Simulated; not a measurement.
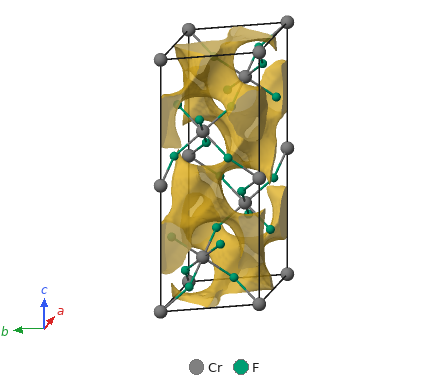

Bond-valence mismatch map for Li+ in CrF3 (R-3c, No. 167): the yellow surface encloses the points where |V − 1| < 0.6 v.u. (1×1×1 cells, view from a free direction). Pale faces close the region where the drawn box cuts it.

At each point the valence sum V of a Li+ ion is computed from the anions within 5 Å (s = exp((R0 − d)/b), R0 fitted to published crystal structures with b = 0.37 Å; R0: Li+–F 1.348 Å). Points too close to the other cations are excluded (2.0 Å from Cr). Li+ is a guest here, not part of the formula. This is an empirical screen for pathways, not an energy calculation.

Source of the atomic positions: coordinates from a relaxation with DFT, PAW plane waves, pbe.

```cif
data_structure
_symmetry_space_group_name_H-M 'P 1'
_symmetry_Int_Tables_number 1
_cell_length_a 5.1096
_cell_length_b 5.1096
_cell_length_c 13.3063
_cell_angle_alpha 90.000
_cell_angle_beta 90.000
_cell_angle_gamma 120.000
_cell_volume 300.85
loop_
_atom_site_label
_atom_site_type_symbol
_atom_site_fract_x
_atom_site_fract_y
_atom_site_fract_z
_atom_site_occupancy
Cr1 Cr 0.00000 0.00000 0.50000 1
Cr2 Cr 0.66667 0.33333 0.33333 1
F1 F 0.93971 0.66667 0.41667 1
F2 F 0.33333 0.27305 0.41667 1
F3 F 0.72695 0.06029 0.41667 1
F4 F 0.39362 0.00000 0.25000 1
F5 F 0.00000 0.39362 0.25000 1
F6 F 0.60638 0.60638 0.25000 1
Cr3 Cr 0.66667 0.33333 0.83333 1
Cr4 Cr 0.33333 0.66667 0.66667 1
F7 F 0.60638 0.00000 0.75000 1
F8 F 0.00000 0.60638 0.75000 1
F9 F 0.39362 0.39362 0.75000 1
F10 F 0.06029 0.33333 0.58333 1
F11 F 0.66667 0.72695 0.58333 1
F12 F 0.27305 0.93971 0.58333 1
Cr5 Cr 0.33333 0.66667 0.16667 1
Cr6 Cr 0.00000 0.00000 0.00000 1
F13 F 0.27305 0.33333 0.08333 1
F14 F 0.66667 0.93971 0.08333 1
F15 F 0.06029 0.72695 0.08333 1
F16 F 0.72695 0.66667 0.91667 1
F17 F 0.33333 0.06029 0.91667 1
F18 F 0.93971 0.27305 0.91667 1
```

Q: How are the low-mismatch regions connected?

A: The regions form a three-dimensional network.

Q: At which mismatch do paths open?

A: From a mismatch of about 0.45 v.u. the regions form a three-dimensional network. These are grid estimates, good to about 0.1 v.u.

The run behind this (8 atoms in its input) took 2.2 min of wall time on 2 threads of Arm Neoverse V1. Command: `dft run input.yaml --threads 2 --pin off --max-ram 4096MiB --backend cpu --events-out ev --progress --plain --runs-dir out`. The host was shared with other jobs. The program was a development build.
